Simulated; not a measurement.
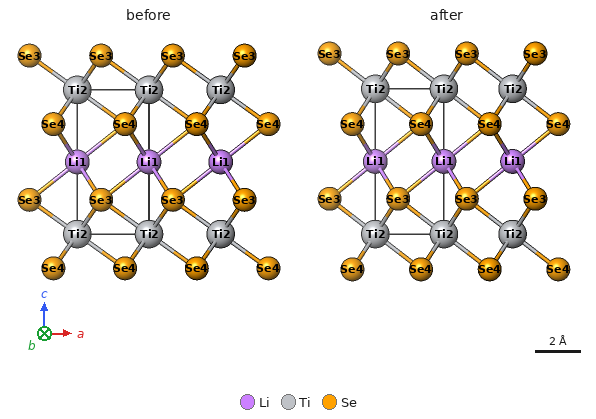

The structure of crystalline LiTiSe2 (set up in P-3m1) before (left) and after (right) a relaxation, at one scale.

The picture is a ball-and-stick view of the cell of the calculation, repeated 2 × 1 × 1 with one cell outlined, seen along the b axis.

Level of theory: DFT PBEsol, scalar-relativistic, plane waves, PAW. (plane-wave cutoff 420 eV; k-point mesh 15 × 15 × 8; occupations gaussian; smearing width 0.1 eV; collinear spin; cell and atoms relaxed; force threshold 0.005 eV/Å; at most 80 steps)

> Describe what moved and what it gained.

The run was cut off at its time limit before the relaxation converged, so the last structure is only a point on the way. The largest moves relative to the cell, 0.035 Å, are those of Se3 and Se4. Se3 goes along +c. Ti and Li stay in place. The drawn cell changes as follows: a = b 3.680 → 3.523 Å (−4.3 %), c 6.410 → 6.456 Å (+0.7 %); the volume changes by −7.7 %. Among the contacts that change: Li1–Se3 2.709 → 2.624 Å, Ti2–Se3 2.614 → 2.569 Å. Among the angles between lasting bonds that change: Se3–Ti2–Se3 89.5° → 86.6°, Ti2–Se3–Ti2 89.5° → 86.6°, Se3–Ti2–Se4 90.5° → 93.4°. The space group stays P-3m1 (No. 164). The energy falls by 15.1 meV per atom in 1 geometry step. The largest force component goes from 0.096 to 0.14 eV/Å. Pressure: −3.47 GPa at the start and 0.83 GPa at the end. The program noted that the starting moments weren't kept.

Timing: the PBEsol cell relaxation behind this (4 atoms in its input) was stopped at its time limit after 4.4 min of wall time on one thread (processor not recorded). The program was a development build.
